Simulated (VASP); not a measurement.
System: wurtzite BN, space group P6_3mc (No. 186), 4 atoms in the cell; a = 2.554 Å, c = 4.227 Å (hexagonal axes). Starting point: LDA, VASP PAW LDA potentials, release 64 (N_GW, B_GW), no spin polarisation, no spin-orbit coupling, 6×6×3 k mesh, 500 eV cutoff, Gaussian smearing of 0.01 eV (VASP). Many-body step: G0W0 with cutoff of the response function 100 eV, frequency points 64, empty bands 31 and GW iterations 1.

In LDA the smallest gap over these k points is 4.97 eV, with direct gaps of 8.20 eV at Γ, 8.68 eV at M and 10.35 eV at K.

What does G0W0 give?

Answer. Over the k points that were corrected, the smallest gap goes from 4.97 eV in LDA (Γ to K) to 6.46 eV in G0W0 (Γ to K), a change of +1.49 eV (+30 %). Counted from the valence top, the lowest empty level moves by +2.11 eV at Γ, +1.51 eV at M and +1.49 eV at K; over the 14 points that were corrected the shifts run from +1.49 to +2.16 eV: a spread of 0.67 eV on a mean of 1.76 eV, so one scissor shift doesn't describe this level. The top filled level also moves against the valence top, by −0.67 eV at K. Down to 7.1 eV under the top, the filled levels drop by about 0.12 eV more for each eV of depth, so the valence band is stretched by about 12 %.

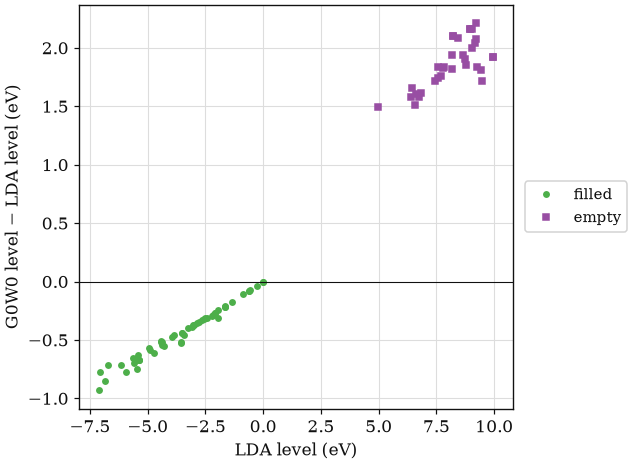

Change of each level from LDA to G0W0 against its LDA energy, both sets counted from their own valence top.

| k point | LDA direct gap (eV) | G0W0 direct gap (eV) |
| --- | --- | --- |
| Γ | 8.20 | 10.31 |
| M | 8.68 | 10.46 |
| K | 10.35 | 12.51 |

The k mesh is coarse (spacing up to 0.50 Å⁻¹), so the values aren't converged. Bands, screening cutoff and mesh are small and nothing is extrapolated, so the quasiparticle values aren't converged. An odd mesh through Γ misses points on the zone boundary, where band edges often lie. The usual form of BN is layered hexagonal.

The VASP run behind this (4 atoms in its input) took 60 s on one MPI rank of Intel Xeon Platinum 8488C (Sapphire Rapids). Launch command: `mpirun -np 1 vasp_std > vasp.out`. The host was shared, so the time is rough.
